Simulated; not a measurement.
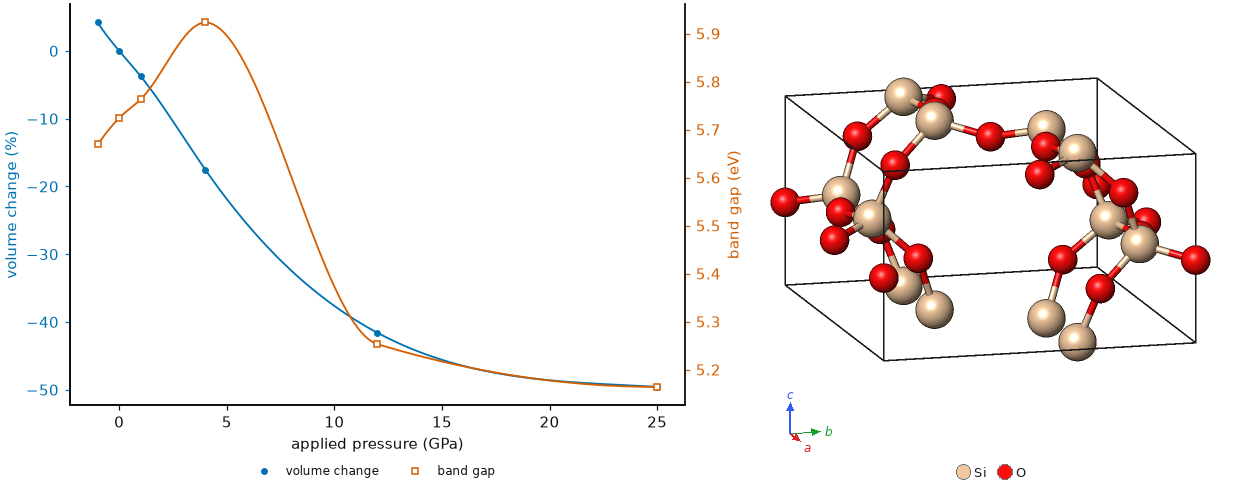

**Figure.** Volume change and band gap against applied pressure for SiO₂, space group Ima2 (No. 46). The conventional cell is drawn beside the plot.

The volume change falls from 4.19 % at applied pressure −1 GPa to −49.58 % at 25 GPa. The band gap stays open and runs from 5.669 eV at applied pressure −1 GPa to 5.164 eV at 25 GPa, with its largest value, 5.923 eV, at 4 GPa.

How it was computed, with an electronic-structure code: volume, enthalpy and cell of a crystal along a series of hydrostatic pressures at zero temperature, keeping its symmetry; changes are against the given cell; the k mesh follows the cell and the gap; plane waves with PAW datasets, Γ-centred k mesh. Level: PBEsol, no spin polarisation.

```
                        setting     value
                    wave cutoff    420 eV
                    occupations  Gaussian
        k mesh at zero pressure     6×6×6
smearing width at zero pressure   0.02 eV
```

Cell as given: a = 7.023 Å, b = 7.023 Å, c = 7.023 Å, α = 90.57°, β = 104.83°, γ = 137.23°; 12 atoms.

Time and hardware: 6 timed runs behind this (inputs of 12 atoms) took 2.2 to 6.6 min of wall time each (median 3.2 min), on 2 threads of Arm Neoverse V2 or Intel Xeon Platinum 8259CL (Skylake/Cascade Lake). Among them: PBEsol cell relaxation, 2.2 min. The hosts were shared, and the program was a development build.
